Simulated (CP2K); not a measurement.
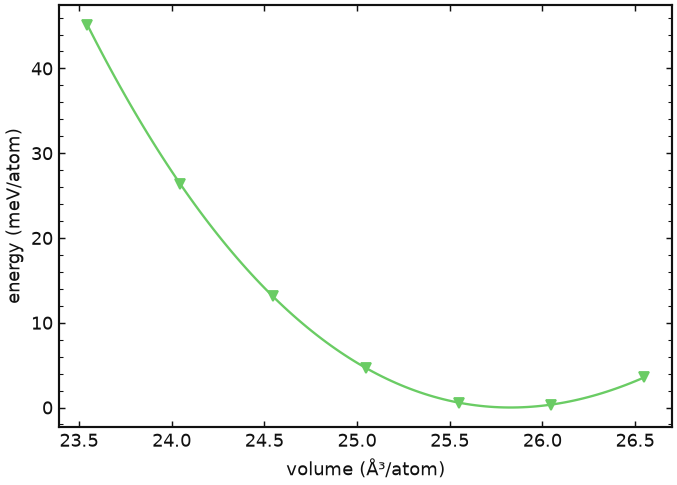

The plot gives the computed energy against volume.

Method: DFT in Gaussian orbitals with a plane-wave density, no spin polarisation; energies at scaled volumes of the given cell, shape and fractions fixed, counted from the fit's minimum, third-order Birch-Murnaghan fit (CP2K 2026.2). Level: PBEsol.

**For which of these solids was it computed?**
A. HgS, F-43m (No. 216)
B. AsRu, Pnma (No. 62)
C. Li₂S, Fm-3m (No. 225)
D. La₂O₃, P-3m1 (No. 164)

A, HgS: energy from 0.35 meV/atom to 45.18 meV/atom, V0 25.83 Å³/atom, B0 59.7 GPa. The others give: AsRu, energy from 0.12 meV/atom to 45.38 meV/atom, V0 15.31 Å³/atom, B0 209 GPa; Li₂S, energy from 0.15 meV/atom to 8.49 meV/atom, V0 15.21 Å³/atom, B0 41.2 GPa; La₂O₃, energy from 0.05 meV/atom to 25.65 meV/atom, V0 16.31 Å³/atom, B0 138 GPa.

For AsRu, limits of the calculation: shape and atomic fractions are frozen while scaling, which makes layered, chain and framework solids too stiff.

For HgS, limits of the calculation: spin-orbit coupling left out, heavy elements.

For La₂O₃, limits of the calculation: shape and atomic fractions are frozen while scaling, which makes layered, chain and framework solids too stiff.

Timing: 4 timed runs behind this (PBEsol equation of state; inputs of 2 to 8 atoms) needed 2.6 to 10 min of wall time each, on 1 to 4 threads of various Arm Neoverse and Intel Xeon processors. The hosts were shared with other jobs, which can slow a run.
